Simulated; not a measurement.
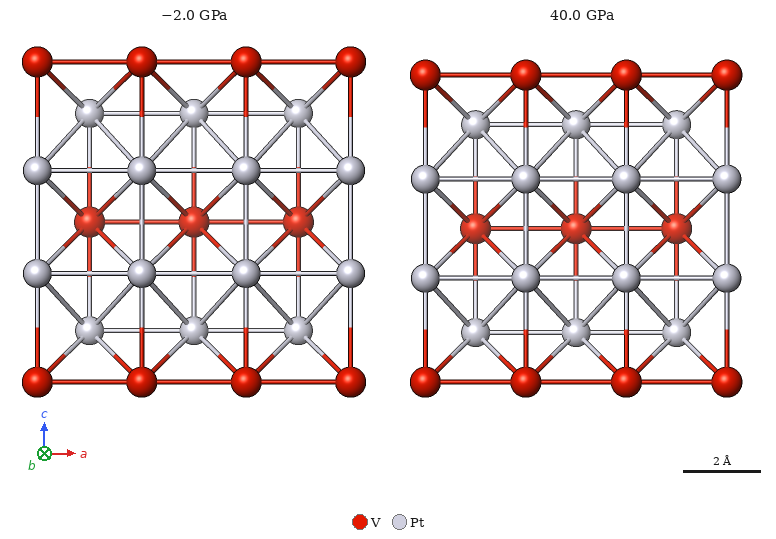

A crystal of VPt₂ (set up in Immm), relaxed (cell and atoms) at several target pressures. The picture shows the first and the last member. A ball-and-stick model of the conventional cell (2 times the calculation's cell), repeated 3 × 1 × 1 with one cell outlined, seen along the b axis. Lengths and directions refer to the drawn axes.

Computed with an electronic-structure code: DFT PBEsol, scalar-relativistic, plane waves, PAW. (plane-wave cutoff 420 eV; k-point mesh 18 × 18 × 18; occupations gaussian; smearing width 0.1 eV; no spin polarisation; cell and atoms relaxed; force threshold 0.008 eV/Å)

```
pressure (GPa)  volume (Å³/atom)  a (Å)  b (Å)  c (Å)
          −2.0            14.279  2.714  3.794  8.322
           0.0            14.174  2.707  3.784  8.300
           2.0            14.074  2.701  3.776  8.280
           5.0            13.931  2.692  3.765  8.247
          10.0                 ?      ?      ?      ?
          20.0            13.326  2.653  3.713  8.116
          40.0            12.700  2.612  3.656  7.979
```

Q: Estimate the missing row from the others, and compare with the calculation.

A: Murnaghan's form V = V₀(1 + B′P/B₀)^(−1/B′), with V₀ = 14.174 Å³ from the row at zero pressure, fits the other rows with B₀ = 279 GPa and B′ = 4.64 (largest miss 0.003 Å³). At 10.0 GPa it gives 14.174 × (1 + 4.64 × 10.0/279)^(−1/4.64) = 13.712 Å³ per atom. The calculation gives 13.712 Å³/atom (a = 2.678 Å, b = 3.746 Å, c = 8.200 Å). The estimate is right to the digits shown. From the first member to the last: Pt–V 2.823 → 2.701 Å, Pt–Pt 2.765 → 2.654 Å, Pt–Pt 2.714 → 2.612 Å.

The whole series:

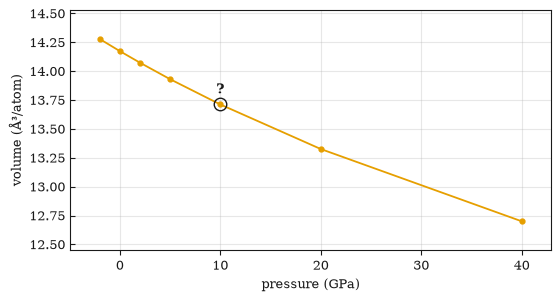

Each member starts from this one structure; whether another phase lies lower wasn't checked.

Time and hardware: 7 of the runs behind this (inputs of 3 atoms) took 54 s to 7.4 min of wall time each (median 71 s), on one thread of AMD EPYC 9R45 (Zen 5) or Arm Neoverse V1. For example: PBEsol cell relaxation, 7.4 min. Launch command: `dft run input.yaml --threads 1 --pin off --max-ram 2560MiB --backend cpu --events-out ev --progress --plain --runs-dir out`. The hosts were shared, so the times are rough. The program was a development build.
